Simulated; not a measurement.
**Geometry relaxation of Zr₁₂PS₃₅ (part 4 of 4)**

Continued. System: Zr₁₂PS₃₅ (defect cell, 48 atoms in the cell). Method: DFT PBE+D3(BJ), scalar-relativistic, plane waves, PAW, spin-polarised; cutoff 420 eV, 2×2×2 k-mesh, Gaussian smearing of 0.01 eV, collinear spins. The structure derives from a Materials Project entry. It belongs to a series of runs on one base structure; here: P on a S site (e), charge +0, atoms relaxed at the host's cell.

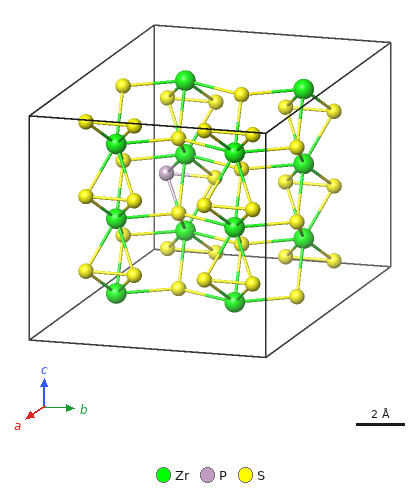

Fig. 1: The geometry at step 3 of the log (ball-and-stick view of the cell of the calculation, seen at an oblique angle).

**File populations.tsv, continued**
```
27	S	1_3P	-	2.319738	2.311942
28	S	0_3S	-	0.850213	0.849908
28	S	1_3P	-	2.319738	2.311942
29	S	0_3S	-	0.849369	0.849375
29	S	1_3P	-	2.319833	2.318182
30	S	0_3S	-	0.851351	0.851233
30	S	1_3P	-	2.327804	2.321648
31	S	0_3S	-	0.849017	0.849020
31	S	1_3P	-	2.322851	2.315830
32	S	0_3S	-	0.849017	0.849020
32	S	1_3P	-	2.322851	2.315830
33	S	0_3S	-	0.849957	0.849881
33	S	1_3P	-	2.320770	2.319552
34	S	0_3S	-	0.849588	0.849548
34	S	1_3P	-	2.320929	2.318826
35	S	0_3S	-	0.849588	0.849548
35	S	1_3P	-	2.320929	2.318826
36	S	0_3S	-	0.894866	0.894790
36	S	1_3P	-	2.137524	2.133704
37	S	0_3S	-	0.894866	0.894790
37	S	1_3P	-	2.137524	2.133704
38	S	0_3S	-	0.895054	0.895056
38	S	1_3P	-	2.136812	2.135948
39	S	0_3S	-	0.894752	0.894533
39	S	1_3P	-	2.138196	2.135306
40	S	0_3S	-	0.894752	0.894533
40	S	1_3P	-	2.138196	2.135306
41	S	0_3S	-	0.894802	0.894696
41	S	1_3P	-	2.136487	2.136571
42	S	0_3S	-	0.880130	0.878026
42	S	1_3P	-	2.231797	2.103358
43	S	0_3S	-	0.894309	0.894260
43	S	1_3P	-	2.139476	2.130442
44	S	0_3S	-	0.894309	0.894260
44	S	1_3P	-	2.139476	2.130442
45	S	0_3S	-	0.895368	0.893614
45	S	1_3P	-	2.141242	2.138007
46	S	0_3S	-	0.894919	0.894911
46	S	1_3P	-	2.137544	2.137188
47	S	0_3S	-	0.894919	0.894911
47	S	1_3P	-	2.137544	2.137188
```

**Trajectory as extended XYZ (Å, eV, eV/Å), 5 frames, from step=1 to step=5**
```
48
Lattice="3.9571 0.0000 8.8499 -10.1710 0.0000 -0.0437 0.0000 -10.8284 0.0000" Properties=species:S:1:pos:R:3:forces:R:3 step=1 energy=-82608.41898
Zr   -4.3849   -4.5118    5.7787    0.0160   0.0000  -0.0574
Zr   -4.3849   -0.9024    5.7787    0.0150   0.0256  -0.0322
Zr   -4.3849   -8.1213    5.7787    0.0150  -0.0256  -0.0322
Zr    0.7006   -4.5118    5.8006    0.0047   0.0000  -0.0227
Zr    0.7006   -0.9024    5.8006   -0.0206   0.0395  -0.0389
Zr    0.7006   -8.1213    5.8006   -0.0206  -0.0395  -0.0389
Zr   -1.8290   -6.3166    3.0275   -0.1271  -0.5376   0.0039
Zr   -1.8290   -2.7071    3.0275   -0.1271   0.5376   0.0039
Zr   -1.8290   -9.9260    3.0275    0.0359   0.0000   0.0134
Zr   -6.9145   -6.3166    3.0056    0.0171   0.0382  -0.0302
Zr   -6.9145   -2.7071    3.0056    0.0171  -0.0382  -0.0302
Zr   -6.9145   -9.9260    3.0056    0.0031   0.0000  -0.0127
P    -0.8008   -4.5118    1.4473    0.4135   0.0000  -0.2067
S    -0.8008   -0.9024    1.4473   -0.0284   0.0784  -0.0018
S    -0.8008   -8.1213    1.4473   -0.0284  -0.0784  -0.0018
S    -5.8863   -4.5118    1.4254    0.1040   0.0000   0.0092
S    -5.8863   -0.9024    1.4254    0.0258   0.0062  -0.0027
S    -5.8863   -8.1213    1.4254    0.0258  -0.0062  -0.0027
S    -5.4131   -6.3166    7.3589   -0.0362   0.0318   0.0564
S    -5.4131   -2.7071    7.3589   -0.0362  -0.0318   0.0564
S    -5.4131   -9.9260    7.3589   -0.0226   0.0000   0.0085
S    -0.3276   -6.3166    7.3808   -0.0082   0.0249   0.0505
S    -0.3276   -2.7071    7.3808   -0.0082  -0.0249   0.0505
S    -0.3276   -9.9260    7.3808   -0.0163   0.0000   0.0116
S    -4.3778   -6.3166    3.9046   -0.0433   0.0163  -0.0065
S    -4.3778   -2.7071    3.9046   -0.0433  -0.0163  -0.0065
S    -4.3778   -9.9260    3.9046   -0.0120   0.0000  -0.0010
S     0.7077   -6.3166    3.9264    0.0100   0.0490  -0.0433
S     0.7077   -2.7071    3.9264    0.0100  -0.0490  -0.0433
S     0.7077   -9.9260    3.9264    0.0078   0.0000   0.0036
S    -1.8361   -4.5118    4.9016    0.0217   0.0000   0.0794
S    -1.8361   -0.9024    4.9016    0.0166   0.0557   0.0622
S    -1.8361   -8.1213    4.9016    0.0166  -0.0557   0.0622
S    -6.9216   -4.5118    4.8798   -0.0096   0.0000   0.0194
S    -6.9216   -0.9024    4.8798   -0.0002   0.0023   0.0195
S    -6.9216   -8.1213    4.8798   -0.0002  -0.0023   0.0195
S    -3.3291   -6.3166    7.3224    0.0020   0.0093   0.0189
S    -3.3291   -2.7071    7.3224    0.0020  -0.0093   0.0189
S    -3.3291   -9.9260    7.3224    0.0185   0.0000   0.0015
S     1.7564   -6.3166    7.3443    0.0408   0.0029  -0.0052
S     1.7564   -2.7071    7.3443    0.0408  -0.0029  -0.0052
S     1.7564   -9.9260    7.3443    0.0261   0.0000   0.0011
S    -2.8848   -4.5118    1.4837   -0.1195   0.0000   0.0926
S    -2.8848   -0.9024    1.4837    0.0117   0.0255  -0.0087
S    -2.8848   -8.1213    1.4837    0.0117  -0.0255  -0.0087
S    -7.9703   -4.5118    1.4619   -0.1665   0.0000  -0.0153
S    -7.9703   -0.9024    1.4619   -0.0278   0.0035  -0.0041
S    -7.9703   -8.1213    1.4619   -0.0278  -0.0035  -0.0041
48
Lattice="3.9571 0.0000 8.8499 -10.1710 0.0000 -0.0437 0.0000 -10.8284 0.0000" Properties=species:S:1:pos:R:3:forces:R:3 step=2 energy=-82608.30040 accepted=F
Zr   -4.3810   -4.5118    5.7663    0.0964   0.0000  -0.0189
Zr   -4.3947   -0.9042    5.7955   -0.0609   0.0005   0.0457
Zr   -4.3947   -8.1194    5.7955   -0.0609  -0.0005   0.0457
Zr    0.7016   -4.5118    5.7812   -0.1176   0.0000   0.0109
Zr    0.7072   -0.9034    5.7961    0.0673  -0.0313   0.0723
Zr    0.7072   -8.1203    5.7961    0.0673   0.0313   0.0723
Zr   -1.8391   -6.4481    3.0318    0.0289   0.7336  -0.0466
Zr   -1.8391   -2.5756    3.0318    0.0289  -0.7336  -0.0466
Zr   -1.8327   -9.9260    3.0580   -0.0337   0.0000  -0.0838
Zr   -6.9174   -6.3119    2.9850   -0.0229  -0.0601   0.0116
Zr   -6.9174   -2.7118    2.9850   -0.0229   0.0601   0.0116
Zr   -6.9156   -9.9260    2.9960   -0.0009   0.0000   0.0586
P    -0.7430   -4.5118    1.5368   -0.1383   0.0000  -0.0811
S    -0.8117   -0.8133    1.4061    0.0304  -0.1976   0.1469
S    -0.8117   -8.2104    1.4061    0.0304   0.1976   0.1469
S    -5.8884   -4.5118    1.4056    0.1419   0.0000   0.0373
S    -5.8899   -0.8988    1.4113    0.0025  -0.0106   0.0079
S    -5.8899   -8.1248    1.4113    0.0025   0.0106   0.0079
S    -5.4192   -6.2967    7.3761    0.0060  -0.0271  -0.0370
S    -5.4192   -2.7270    7.3761    0.0060   0.0271  -0.0370
S    -5.4204   -9.9260    7.3762   -0.0284   0.0000  -0.0190
S    -0.3132   -6.3062    7.3846   -0.0116  -0.0053  -0.0194
S    -0.3132   -2.7174    7.3846   -0.0116   0.0053  -0.0194
S    -0.3211   -9.9260    7.3786    0.0580   0.0000   0.0302
S    -4.3950   -6.3296    3.9039    0.1205  -0.0730  -0.0046
S    -4.3950   -2.6940    3.9039    0.1205   0.0730  -0.0046
S    -4.3888   -9.9260    3.9211    0.0151   0.0000  -0.0154
S     0.7078   -6.3175    3.9059   -0.0522  -0.1167   0.0674
S     0.7078   -2.7062    3.9059   -0.0522   0.1167   0.0674
S     0.7135   -9.9260    3.9258   -0.0046   0.0000  -0.0081
S    -1.8319   -4.5118    4.8337    0.0118   0.0000   0.3275
S    -1.8380   -0.8431    4.9724   -0.0152  -0.2342  -0.3012
S    -1.8380   -8.1805    4.9724   -0.0152   0.2342  -0.3012
S    -6.9212   -4.5118    4.8677   -0.0060   0.0000  -0.0533
S    -6.9207   -0.9080    4.8691   -0.0224   0.0191   0.0211
S    -6.9207   -8.1156    4.8691   -0.0224  -0.0191   0.0211
S    -3.3352   -6.3041    7.3347    0.0195  -0.0189  -0.0819
S    -3.3352   -2.7195    7.3347    0.0195   0.0189  -0.0819
S    -3.3356   -9.9260    7.3372   -0.0577   0.0000   0.0303
S     1.7711   -6.3082    7.3328   -0.0122  -0.0233  -0.0212
S     1.7711   -2.7155    7.3328   -0.0122   0.0233  -0.0212
S     1.7637   -9.9260    7.3401    0.0144   0.0000  -0.0440
S    -2.8354   -4.5118    1.5908   -0.0098   0.0000  -0.2484
S    -2.8961   -0.8202    1.4433   -0.0278  -0.1882   0.1561
S    -2.8961   -8.2035    1.4433   -0.0278   0.1882   0.1561
S    -7.9793   -4.5118    1.4385   -0.0633   0.0000  -0.0090
S    -7.9750   -0.8988    1.4486    0.0114  -0.0161   0.0267
S    -7.9750   -8.1249    1.4486    0.0114   0.0161   0.0267
48
Lattice="3.9571 0.0000 8.8499 -10.1710 0.0000 -0.0437 0.0000 -10.8284 0.0000" Properties=species:S:1:pos:R:3:forces:R:3 step=3 energy=-82608.45686
Zr   -4.3831   -4.5118    5.7717    0.0213   0.0000  -0.0215
Zr   -4.3901   -0.9026    5.7833   -0.0056   0.0120   0.0041
Zr   -4.3901   -8.1211    5.7833   -0.0056  -0.0120   0.0041
Zr    0.7008   -4.5118    5.7959   -0.0209   0.0000  -0.0026
Zr    0.7029   -0.9028    5.8002   -0.0021   0.0098   0.0021
Zr    0.7029   -8.1209    5.8002   -0.0021  -0.0098   0.0021
Zr   -1.8330   -6.3572    3.0274   -0.0149  -0.0273  -0.0339
Zr   -1.8330   -2.6665    3.0274   -0.0149   0.0273  -0.0339
Zr   -1.8310   -9.9260    3.0387    0.0023   0.0000  -0.0126
Zr   -6.9164   -6.3148    2.9988   -0.0018   0.0067  -0.0151
Zr   -6.9164   -2.7088    2.9988   -0.0018  -0.0067  -0.0151
Zr   -6.9159   -9.9260    3.0041    0.0005   0.0000   0.0047
P    -0.7660   -4.5118    1.4493    0.0774   0.0000  -0.0069
S    -0.8060   -0.8748    1.4393    0.0012   0.0045   0.0213
S    -0.8060   -8.1489    1.4393    0.0012  -0.0045   0.0213
S    -5.8851   -4.5118    1.4215    0.0604   0.0000   0.0136
S    -5.8880   -0.9008    1.4220    0.0057   0.0022  -0.0018
S    -5.8880   -8.1229    1.4220    0.0057  -0.0022  -0.0018
S    -5.4163   -6.3082    7.3651   -0.0052   0.0088   0.0161
S    -5.4163   -2.7155    7.3651   -0.0052  -0.0088   0.0161
S    -5.4202   -9.9260    7.3634   -0.0070   0.0000  -0.0007
S    -0.3210   -6.3120    7.3868    0.0005   0.0059   0.0195
S    -0.3210   -2.7117    7.3868    0.0005  -0.0059   0.0195
S    -0.3225   -9.9260    7.3834   -0.0031   0.0000   0.0081
S    -4.3837   -6.3222    3.9024    0.0102   0.0023  -0.0035
S    -4.3837   -2.7014    3.9024    0.0102  -0.0023  -0.0035
S    -4.3829   -9.9260    3.9091    0.0006   0.0000   0.0062
S     0.7065   -6.3167    3.9200   -0.0116   0.0012  -0.0062
S     0.7065   -2.7070    3.9200   -0.0116  -0.0012  -0.0062
S     0.7093   -9.9260    3.9275    0.0000   0.0000   0.0026
S    -1.8331   -4.5118    4.8911    0.0024   0.0000   0.0256
S    -1.8369   -0.8872    4.9209   -0.0025  -0.0170  -0.0147
S    -1.8369   -8.1365    4.9209   -0.0025   0.0170  -0.0147
S    -6.9227   -4.5118    4.8755   -0.0014   0.0000  -0.0069
S    -6.9230   -0.9041    4.8781    0.0002  -0.0002   0.0028
S    -6.9230   -8.1196    4.8781    0.0002   0.0002   0.0028
S    -3.3319   -6.3123    7.3237    0.0019  -0.0043  -0.0093
S    -3.3319   -2.7113    7.3237    0.0019   0.0043  -0.0093
S    -3.3356   -9.9260    7.3282    0.0033   0.0000   0.0018
S     1.7636   -6.3142    7.3407    0.0109  -0.0074  -0.0168
S     1.7636   -2.7095    7.3407    0.0109   0.0074  -0.0168
S     1.7620   -9.9260    7.3421    0.0065   0.0000  -0.0086
S    -2.8579   -4.5118    1.5056   -0.0433   0.0000   0.0338
S    -2.8904   -0.8797    1.4762   -0.0027  -0.0172   0.0192
S    -2.8904   -8.1440    1.4762   -0.0027   0.0172   0.0192
S    -7.9763   -4.5118    1.4534   -0.0521   0.0000  -0.0073
S    -7.9730   -0.9011    1.4590   -0.0076  -0.0015   0.0015
S    -7.9730   -8.1226    1.4590   -0.0076   0.0015   0.0015
48
Lattice="3.9571 0.0000 8.8499 -10.1710 0.0000 -0.0437 0.0000 -10.8284 0.0000" Properties=species:S:1:pos:R:3:forces:R:3 step=4 energy=-82608.45809
Zr   -4.3819   -4.5118    5.7698    0.0080   0.0000  -0.0109
Zr   -4.3915   -0.9025    5.7838   -0.0063   0.0038   0.0065
Zr   -4.3915   -8.1211    5.7838   -0.0063  -0.0038   0.0065
Zr    0.7002   -4.5118    5.7951   -0.0142   0.0000   0.0013
Zr    0.7024   -0.9026    5.7998   -0.0053   0.0014   0.0040
Zr    0.7024   -8.1211    5.7998   -0.0053  -0.0014   0.0040
Zr   -1.8335   -6.3590    3.0275    0.0002   0.0092  -0.0204
Zr   -1.8335   -2.6646    3.0275    0.0002  -0.0092  -0.0204
Zr   -1.8322   -9.9260    3.0409   -0.0036   0.0000  -0.0041
Zr   -6.9165   -6.3145    2.9965   -0.0026   0.0043  -0.0063
Zr   -6.9165   -2.7091    2.9965   -0.0026  -0.0043  -0.0063
Zr   -6.9166   -9.9260    3.0035    0.0006   0.0000   0.0067
P    -0.7596   -4.5118    1.4519    0.0263   0.0000  -0.0027
S    -0.8068   -0.8728    1.4427    0.0011   0.0022   0.0046
S    -0.8068   -8.1508    1.4427    0.0011  -0.0022   0.0046
S    -5.8817   -4.5118    1.4219    0.0233   0.0000   0.0105
S    -5.8886   -0.9002    1.4205    0.0013   0.0023  -0.0007
S    -5.8886   -8.1235    1.4205    0.0013  -0.0023  -0.0007
S    -5.4160   -6.3061    7.3666    0.0006   0.0043   0.0081
S    -5.4160   -2.7175    7.3666    0.0006  -0.0043   0.0081
S    -5.4221   -9.9260    7.3637   -0.0027   0.0000  -0.0001
S    -0.3190   -6.3113    7.3892    0.0047   0.0024   0.0131
S    -0.3190   -2.7124    7.3892    0.0047  -0.0024   0.0131
S    -0.3222   -9.9260    7.3843   -0.0005   0.0000   0.0042
S    -4.3833   -6.3227    3.9013   -0.0002  -0.0007   0.0031
S    -4.3833   -2.7009    3.9013   -0.0002   0.0007   0.0031
S    -4.3842   -9.9260    3.9102    0.0014   0.0000   0.0019
S     0.7053   -6.3167    3.9186   -0.0009  -0.0010   0.0017
S     0.7053   -2.7070    3.9186   -0.0009   0.0010   0.0017
S     0.7087   -9.9260    3.9274   -0.0004   0.0000   0.0027
S    -1.8326   -4.5118    4.8924    0.0005   0.0000   0.0130
S    -1.8380   -0.8884    4.9213   -0.0005  -0.0058  -0.0006
S    -1.8380   -8.1353    4.9213   -0.0005   0.0058  -0.0006
S    -6.9227   -4.5118    4.8732   -0.0010   0.0000  -0.0045
S    -6.9237   -0.9046    4.8772    0.0006  -0.0011  -0.0012
S    -6.9237   -8.1191    4.8772    0.0006   0.0011  -0.0012
S    -3.3315   -6.3124    7.3220    0.0012  -0.0046  -0.0089
S    -3.3315   -2.7113    7.3220    0.0012   0.0046  -0.0089
S    -3.3372   -9.9260    7.3291    0.0011   0.0000  -0.0020
S     1.7656   -6.3148    7.3375    0.0062  -0.0038  -0.0119
S     1.7656   -2.7088    7.3375    0.0062   0.0038  -0.0119
S     1.7625   -9.9260    7.3406    0.0026   0.0000  -0.0038
S    -2.8546   -4.5118    1.5103   -0.0205   0.0000   0.0042
S    -2.8917   -0.8802    1.4794   -0.0016  -0.0075   0.0022
S    -2.8917   -8.1435    1.4794   -0.0016   0.0075   0.0022
S    -7.9760   -4.5118    1.4502   -0.0137   0.0000  -0.0064
S    -7.9739   -0.9010    1.4581   -0.0023  -0.0010   0.0017
S    -7.9739   -8.1227    1.4581   -0.0023   0.0010   0.0017
48
Lattice="3.9571 0.0000 8.8499 -10.1710 0.0000 -0.0437 0.0000 -10.8284 0.0000" Properties=species:S:1:pos:R:3:forces:R:3 step=5 energy=-82608.45882
Zr   -4.3807   -4.5118    5.7683    0.0002   0.0000  -0.0032
Zr   -4.3937   -0.9025    5.7848   -0.0006  -0.0004   0.0009
Zr   -4.3937   -8.1212    5.7848   -0.0006   0.0004   0.0009
Zr    0.6990   -4.5118    5.7955    0.0038   0.0000  -0.0003
Zr    0.7000   -0.9026    5.8005    0.0006   0.0005  -0.0013
Zr    0.7000   -8.1210    5.8005    0.0006  -0.0005  -0.0013
Zr   -1.8335   -6.3579    3.0253    0.0012   0.0042  -0.0034
Zr   -1.8335   -2.6657    3.0253    0.0012  -0.0042  -0.0034
Zr   -1.8352   -9.9260    3.0411    0.0013   0.0000   0.0043
Zr   -6.9175   -6.3143    2.9958    0.0043   0.0017  -0.0021
Zr   -6.9175   -2.7094    2.9958    0.0043  -0.0017  -0.0021
Zr   -6.9187   -9.9260    3.0049    0.0012   0.0000   0.0016
P    -0.7554   -4.5118    1.4504   -0.0023   0.0000   0.0015
S    -0.8079   -0.8713    1.4433    0.0000   0.0005   0.0001
S    -0.8079   -8.1523    1.4433    0.0000  -0.0005   0.0001
S    -5.8769   -4.5118    1.4260   -0.0003   0.0000   0.0022
S    -5.8903   -0.8988    1.4205   -0.0006  -0.0001   0.0006
S    -5.8903   -8.1248    1.4205   -0.0006   0.0001   0.0006
S    -5.4124   -6.3035    7.3708    0.0010  -0.0013   0.0038
S    -5.4124   -2.7201    7.3708    0.0010   0.0013   0.0038
S    -5.4240   -9.9260    7.3649    0.0008   0.0000   0.0011
S    -0.3137   -6.3103    7.3962    0.0004  -0.0001   0.0065
S    -0.3137   -2.7133    7.3962    0.0004   0.0001   0.0065
S    -0.3236   -9.9260    7.3861    0.0002   0.0000   0.0013
S    -4.3839   -6.3234    3.9012   -0.0014  -0.0009   0.0006
S    -4.3839   -2.7003    3.9012   -0.0014   0.0009   0.0006
S    -4.3859   -9.9260    3.9112   -0.0005   0.0000  -0.0016
S     0.7043   -6.3165    3.9187   -0.0019  -0.0006  -0.0004
S     0.7043   -2.7072    3.9187   -0.0019   0.0006  -0.0004
S     0.7063   -9.9260    3.9286   -0.0012   0.0000  -0.0007
S    -1.8325   -4.5118    4.8927    0.0002   0.0000   0.0011
S    -1.8398   -0.8901    4.9206   -0.0004  -0.0001   0.0012
S    -1.8398   -8.1336    4.9206   -0.0004   0.0001   0.0012
S    -6.9231   -4.5118    4.8720   -0.0020   0.0000   0.0006
S    -6.9253   -0.9052    4.8773   -0.0002  -0.0004   0.0002
S    -6.9253   -8.1185    4.8773   -0.0002   0.0004   0.0002
S    -3.3280   -6.3136    7.3176   -0.0001   0.0011  -0.0043
S    -3.3280   -2.7100    7.3176   -0.0001  -0.0011  -0.0043
S    -3.3388   -9.9260    7.3290   -0.0008   0.0000  -0.0012
S     1.7709   -6.3158    7.3315   -0.0018   0.0011  -0.0043
S     1.7709   -2.7079    7.3315   -0.0018  -0.0011  -0.0043
S     1.7613   -9.9260    7.3397   -0.0010   0.0000  -0.0009
S    -2.8528   -4.5118    1.5078    0.0025   0.0000   0.0013
S    -2.8931   -0.8820    1.4790    0.0002   0.0008   0.0000
S    -2.8931   -8.1417    1.4790    0.0002  -0.0008   0.0000
S    -7.9728   -4.5118    1.4459   -0.0025   0.0000  -0.0022
S    -7.9758   -0.9011    1.4588   -0.0004   0.0010  -0.0004
S    -7.9758   -8.1226    1.4588   -0.0004  -0.0010  -0.0004
```

**Results in brief**

- outcome: converged
- electrons treated: 359
- free energy: −82608.4588 eV
- Fermi energy: 8.132 eV
- gap on the k-point mesh: 0.34 eV
- net moment of the cell: 1.00 μB
- integrated absolute moment: 1.09 μB
- final volume: 972.82 Å³
- largest force (length of the vector) at the end: 0.007 eV/Å
- hardware: 4 threads of Intel Xeon (Granite Rapids), 32 GiB of memory available, shared host
- wall time: 2.1 min (CPU time 8 min)
- peak memory: 4.2 GiB
